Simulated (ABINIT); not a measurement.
Single-point calculation, with input and output: Cu

The run: single-point calculation of Cu (1 atom in the cell). Method and program: Kohn-Sham DFT of a periodic cell, PBEsol, JTH PAW PBE v2.0, no spin polarisation (ABINIT 10.8.3).

The structure derives from a Materials Project entry.

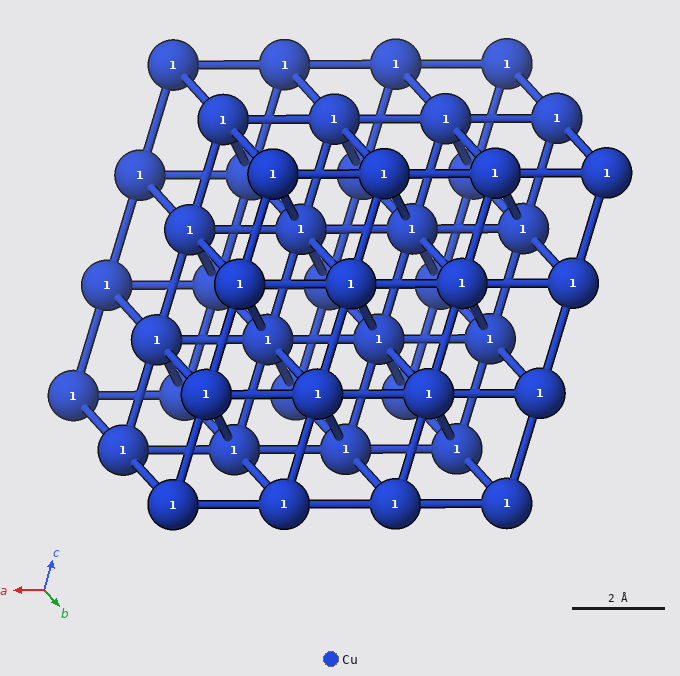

**Figure 1.** The input geometry (ball-and-stick view of the cell of the calculation, repeated 3 × 2 × 3, seen at an oblique angle; atoms are numbered from 1 in the order of the input). An atom can appear more than once, as a periodic image.

Results in brief:

```json
{"quantity": "outcome", "value": "converged"}
{"quantity": "space group (tolerance 0.01 Å)", "value": "P-1 (2)"}
{"quantity": "electrons treated", "value": "19"}
{"quantity": "free energy", "value": "−5383.7863 eV"}
{"quantity": "Fermi energy", "value": "7.213 eV"}
{"quantity": "gap on the k-point mesh", "value": "none (metallic)"}
{"quantity": "pressure", "value": "−0.57 GPa"}
{"quantity": "largest force (length of the vector)", "value": "under 0.001 eV/Å"}
{"quantity": "hardware", "value": "1 thread of Arm Neoverse V1, 24 GiB of memory available, shared host"}
{"quantity": "wall time", "value": "2.8 min"}
{"quantity": "peak memory", "value": "0.24 GiB"}
```

Input:
```
# Pseudopotentials
pp_dirpath "./"
pseudos "Cu.GGA_PBE-JTH.xml"

# Structure
acell 4.6043342397 4.5917910803 4.744645224
rprim
    -0.5790239823     0.5916728185     0.5609407310
     0.5728468249    -0.5986123881     0.5599193907
     0.5818875919     0.5993142008    -0.5497538714
ntypat 1
znucl 29
natom 1
typat 1
xcart
    -0.0028539411     0.0842401566     0.0183640600
chkprim 0
chksymtnons 0
tolsym 1.0e-6

# Plane-wave basis
ecut 26.0
pawecutdg 70.2
pawxcdev 0

# k points
kptopt 1
ngkpt 11 11 11
nshiftk 1
shiftk 0.0 0.0 0.0

# Exchange and correlation
ixc -116133

# Bands and occupations
nband 14
occopt 6
tsmear 0.05 eV

# SCF cycle
nstep 100
tolvrs 1.0e-9

# Output
iomode 3
prtwf 0
prtden 0
prteig 0
prtebands 0
enunit 1
```

Command:
```bash
abinit run.abi > log 2>&1
```

Log:
```
.Version 10.8.3 of ABINIT
 Symmetries : space group P-1 (#  2); Bravais aP (primitive triclinic)
================================================================================
 Values of the parameters that define the memory need of the present run
     intxc =       0    ionmov =       0      iscf =      17    lmnmax =      18
     lnmax =       6     mgfft =      24  mpssoang =       3    mqgrid =    3001
     natom =       1  nloc_mem =       2    nspden =       1   nspinor =       1
    nsppol =       1      nsym =       2    n1xccc =       1    ntypat =       1
    occopt =       6   xclevel =       2
       mpw =         500          nfft =       13824          nkpt =         666
 PAW method is used; the additional fine FFT grid is defined by:
   mgfftf=        36    nfftf =     46656
================================================================================
================================================================================

--------------------------------------------------------------------------------
------------- Echo of variables that govern the present computation ------------
--------------------------------------------------------------------------------
 -outvars: echo values of preprocessed input variables --------
            acell      4.6043342397E+00  4.5917910803E+00  4.7446452240E+00 Bohr
              amu      6.35460000E+01
          chkprim           0
      chksymtnons           0
             ecut      2.60000000E+01 Hartree
           enunit           1
                       outvar_i_n : Printing only first  50 k-points.
              ixc     -116133
                       outvar_i_n : Printing only first  50 k-points.
         kptrlatt       11    0    0      0   11    0      0    0   11
          kptrlen      5.05097019E+01
            natom           1
            nband          14
            ngfft          24      24      24
          ngfftdg          36      36      36
             nkpt         666
            nstep         100
             nsym           2
           ntypat           1
                       prtocc : prtvol=0, do not print more k-points.
           occopt           6
        pawecutdg      7.02000000E+01 Hartree
         pawxcdev           0
           prtden           0
        prtebands           0
           prteig           0
            prtwf           0
            rprim     -5.7902398230E-01  5.9167281850E-01  5.6094073100E-01
                       5.7284682490E-01 -5.9861238810E-01  5.5991939070E-01
                       5.8188759190E-01  5.9931420080E-01 -5.4975387140E-01
          spgroup           2
           tolsym      1.00000000E-06
           tolvrs      1.00000000E-09
           tsmear      1.83746611E-03 Hartree
            typat      1
           useylm           1
                       outvars : Printing only first  50 k-points.
           xangst     -1.5102405904E-03  4.4577971085E-02  9.7178420451E-03
            xcart     -2.8539411000E-03  8.4240156600E-02  1.8364060000E-02
             xred      1.8791999999E-02  2.8609999955E-03  1.4386999986E-02
            znucl       29.00000

================================================================================

 chkinp: Checking input parameters for consistency.

================================================================================
== DATASET  1 ==================================================================

--- !DatasetInfo
iteration_state: {dtset: 1, }
dimensions: {natom: 1, nkpt: 666, mband: 14, nsppol: 1, nspinor: 1, nspden: 1, mpw: 500, }
cutoff_energies: {ecut:  26.0, pawecutdg:  70.2, }
electrons: {nelect:   1.90000000E+01, charge:   0.00000000E+00, occopt:   6.00000000E+00, tsmear:   1.83746611E-03, }
meta: {optdriver: 0, ionmov: 0, optcell: 0, iscf: 17, paral_kgb: 0, }
...

 Real(R)+Recip(G) space primitive vectors, cartesian coordinates (Bohr,Bohr^-1):
 R(1)= -2.6660199  2.7242594  2.5827586  G(1)= -0.0018253  0.1805325  0.1948755
 R(2)=  2.6303929 -2.7487030  2.5710329  G(2)=  0.1868794 -0.0022839  0.1953129
 R(3)=  2.7608502  2.8435333 -2.6083871  G(3)=  0.1823958  0.1765075  0.0020980
 Unit cell volume ucvol=  7.7323034E+01 bohr^3
 Angles (23,13,12)=  1.09465688E+02  1.06900365E+02  1.11826247E+02 degrees

 Coarse grid specifications (used for wave-functions):

 getcut: wavevector=  0.0000  0.0000  0.0000  ngfft=  24  24  24
         ecut(hartree)=     26.000   => boxcut(ratio)=   2.20509

 getcut : COMMENT -
  Note that boxcut > 2.2 ; recall that boxcut=Gcut(box)/Gcut(sphere) = 2
  is sufficient for exact treatment of convolution.
  Such a large boxcut is a waste : you could raise ecut
  e.g. ecut=   31.605741 Hartrees makes boxcut=2

 Fine grid specifications (used for densities):

 getcut: wavevector=  0.0000  0.0000  0.0000  ngfft=  36  36  36
         ecut(hartree)=     70.200   => boxcut(ratio)=   2.01185

--- Pseudopotential description ------------------------------------------------
- pspini: atom type   1  psp file is ./Cu.GGA_PBE-JTH.xml
 Pseudopotential format is: paw10
 basis_size (lnmax)=  6 (lmn_size= 18), orbitals=   0   0   1   1   2   2
 Spheres core radius: rc_sph= 2.00090475
 Shapefunction is SIN type: shapef(r)=[sin(pi*r/rshp)/(pi*r/rshp)]**2
 Radius for shape functions =  1.80603571
 Compensation charge density is not taken into account in XC energy/potential

   7.07019918E+02                                ecore*ucvol(ha*bohr**3)
--------------------------------------------------------------------------------

================================================================================

--- !BeginCycle
iteration_state: {dtset: 1, }
solver: {iscf: 17, nstep: 100, nline: 4, wfoptalg: 10, }
tolerances: {tolvrs: 1.00E-09, }
...

     iter   Etot(hartree)      deltaE(h)  residm     nres2
 ETOT  1  -194.35128363956    -1.944E+02 5.856E+01 2.832E+01
 ETOT  2  -198.09834179090    -3.747E+00 4.511E-01 1.704E+02
 ETOT  3  -197.91050540707     1.878E-01 1.682E-01 3.064E+01
 ETOT  4  -197.85690578220     5.360E-02 2.928E-01 2.233E+00
 ETOT  5  -197.85278124038     4.125E-03 6.613E-01 9.021E-01
 ETOT  6  -197.85139183771     1.389E-03 7.598E-03 3.560E-01
 ETOT  7  -197.85063388228     7.580E-04 3.871E-03 5.453E-02
 ETOT  8  -197.85052710798     1.068E-04 1.812E-03 1.029E-02
 ETOT  9  -197.85049823107     2.888E-05 5.919E-04 3.002E-05
 ETOT 10  -197.85049858759    -3.565E-07 1.592E-04 2.147E-06
 ETOT 11  -197.85049859206    -4.470E-09 8.573E-05 7.864E-07
 ETOT 12  -197.85049859171     3.520E-10 7.290E-05 1.760E-07
 ETOT 13  -197.85049859156     1.470E-10 4.699E-05 2.331E-08
 ETOT 14  -197.85049859155     1.569E-11 3.706E-05 5.754E-09
 ETOT 15  -197.85049859154     4.519E-12 2.339E-05 9.949E-10

 At SCF step   15       nres2   =  9.95E-10 < tolvrs=  1.00E-09 =>converged.

 Cartesian components of stress tensor (hartree/bohr^3)
  sigma(1 1)=  4.14450510E-05  sigma(3 2)= -3.14821357E-05
  sigma(2 2)= -2.98410242E-06  sigma(3 1)= -4.54821304E-05
  sigma(3 3)=  1.98579446E-05  sigma(2 1)=  1.47495434E-04

--- !ResultsGS
iteration_state: {dtset: 1, }
comment   : Summary of ground state results
lattice_vectors:
- [ -2.6660199,   2.7242594,   2.5827586, ]
- [  2.6303929,  -2.7487030,   2.5710329, ]
- [  2.7608502,   2.8435333,  -2.6083871, ]
lattice_lengths: [   4.60433,    4.59179,    4.74465, ]
lattice_angles: [109.466, 106.900, 111.826, ] # degrees, (23, 13, 12)
lattice_volume:   7.7323034E+01
convergence: {deltae:  4.519E-12, res2:  9.949E-10, residm:  2.339E-05, diffor: null, }
etotal    :  -1.97850499E+02
entropy   :   0.00000000E+00
fermie    :   2.65069798E-01
cartesian_stress_tensor: # hartree/bohr^3
- [  4.14450510E-05,   1.47495434E-04,  -4.54821304E-05, ]
- [  1.47495434E-04,  -2.98410242E-06,  -3.14821357E-05, ]
- [ -4.54821304E-05,  -3.14821357E-05,   1.98579446E-05, ]
pressure_GPa:  -5.7193E-01
xred      :
- [  1.8792E-02,   2.8610E-03,   1.4387E-02, Cu]
cartesian_forces: # hartree/bohr
- [ -0.00000000E+00,  -0.00000000E+00,  -0.00000000E+00, ]
force_length_stats: {min:   0.00000000E+00, max:   0.00000000E+00, mean:   0.00000000E+00, }
...

 Integrated electronic density in atomic spheres:
 ------------------------------------------------
 Atom  Sphere_radius  Integrated_density
    1        2.00090         17.38490746

================================================================================

 ----iterations are completed or convergence reached----

 Mean square residual over all n,k,spin=   49.198E-10; max=  23.394E-06
 reduced coordinates (array xred) for    1 atoms
       0.018791999999      0.002860999995      0.014386999986
 rms dE/dt=  0.0000E+00; max dE/dt=  0.0000E+00; dE/dt below (all hartree)
    1       0.000000000000      0.000000000000      0.000000000000

 cartesian coordinates (angstrom) at end:
    1     -0.00151024059035     0.04457797108538     0.00971784204506

 cartesian forces (hartree/bohr) at end:
    1     -0.00000000000000    -0.00000000000000    -0.00000000000000
 frms,max,avg= 0.0000000E+00 0.0000000E+00   0.000E+00  0.000E+00  0.000E+00 h/b

 cartesian forces (eV/Angstrom) at end:
    1     -0.00000000000000    -0.00000000000000    -0.00000000000000
 frms,max,avg= 0.0000000E+00 0.0000000E+00   0.000E+00  0.000E+00  0.000E+00 e/A
 length scales=  4.604334239700  4.591791080300  4.744645224000 bohr
              =  2.436508749377  2.429871195274  2.510758124657 angstroms
 Fermi (or HOMO) energy (eV) =   7.21292   Average Vxc (eV)= -12.29572
 Eigenvalues (   eV  ) for nkpt= 666  k points:
 kpt#   1, nband= 14, wtk=  0.00075, kpt=  0.0000  0.0000  0.0000 (reduced coord)
-105.05988  -62.51430  -62.50992  -62.50236   -2.37249    3.94393    4.08992    4.35166
   5.03734    5.32589   31.27985   32.88382   33.84999   35.15260
 prteigrs : prtvol=0 or 1, do not print more k-points.

--- !EnergyTerms
iteration_state     : {dtset: 1, }
comment             : Components of total free energy in Hartree
kinetic             :  1.09909351666440E+01
hartree             :  4.04709898659669E+01
xc                  : -2.73677988508868E+00
Ewald energy        : -1.22347637665682E+02
psp_core            :  9.14371672370780E+00
local_psp           : -1.01192730188413E+02
PAW spherical_terms : -3.21789943545964E+01
internal            : -1.97850500337461E+02
'-kT*entropy'       : -5.10492341001142E-07
total_energy        : -1.97850500847953E+02
total_energy_eV     : -5.38378639753445E+03
...

--- !EnergyTermsDC
iteration_state     : {dtset: 1, }
comment             : '"Double-counting" decomposition of free energy'
band_energy         : -1.98255867189898E+01
Ewald energy        : -1.22347637665682E+02
psp_core            :  9.14371672370780E+00
xc_dc               : -3.96611552055819E+01
PAW spherical_terms : -2.51598352145032E+01
internal            : -1.97850498081049E+02
'-kT*entropy'       : -5.10492341001142E-07
total_energy_dc     : -1.97850498591541E+02
total_energy_dc_eV  : -5.38378633613434E+03
...

--- !EnergyTermsWithPAWCore
iteration_state     : {dtset: 1, }
comment             : 'Components of total free energy, including PAW core contributions'
Total energy        : -1.65364865290345E+03
Total energy DC     : -1.65364865064704E+03
Total energy (eV)   : -4.49980722093021E+04
Total energy DC (eV): -4.49980721479020E+04
...

 Cartesian components of stress tensor (hartree/bohr^3)
  sigma(1 1)=  4.14450510E-05  sigma(3 2)= -3.14821357E-05
  sigma(2 2)= -2.98410242E-06  sigma(3 1)= -4.54821304E-05
  sigma(3 3)=  1.98579446E-05  sigma(2 1)=  1.47495434E-04

-Cartesian components of stress tensor (GPa)         [Pressure= -5.7193E-01 GPa]
- sigma(1 1)=  1.21935550E+00  sigma(3 2)= -9.26236410E-01
- sigma(2 2)= -8.77953243E-02  sigma(3 1)= -1.33813047E+00
- sigma(3 3)=  5.84240902E-01  sigma(2 1)=  4.33946548E+00

== END DATASET(S) ==============================================================
================================================================================

 -outvars: echo values of variables after computation  --------
            acell      4.6043342397E+00  4.5917910803E+00  4.7446452240E+00 Bohr
           etotal     -1.9785049859E+02
            fcart     -0.0000000000E+00 -0.0000000000E+00 -0.0000000000E+00
            rprim     -5.7902398230E-01  5.9167281850E-01  5.6094073100E-01
                       5.7284682490E-01 -5.9861238810E-01  5.5991939070E-01
                       5.8188759190E-01  5.9931420080E-01 -5.4975387140E-01
           strten      4.1445050967E-05 -2.9841024186E-06  1.9857944627E-05
                      -3.1482135680E-05 -4.5482130356E-05  1.4749543378E-04
           xangst     -1.5102405904E-03  4.4577971085E-02  9.7178420451E-03
             xred      1.8791999999E-02  2.8609999955E-03  1.4386999986E-02
 Calculation completed.
```
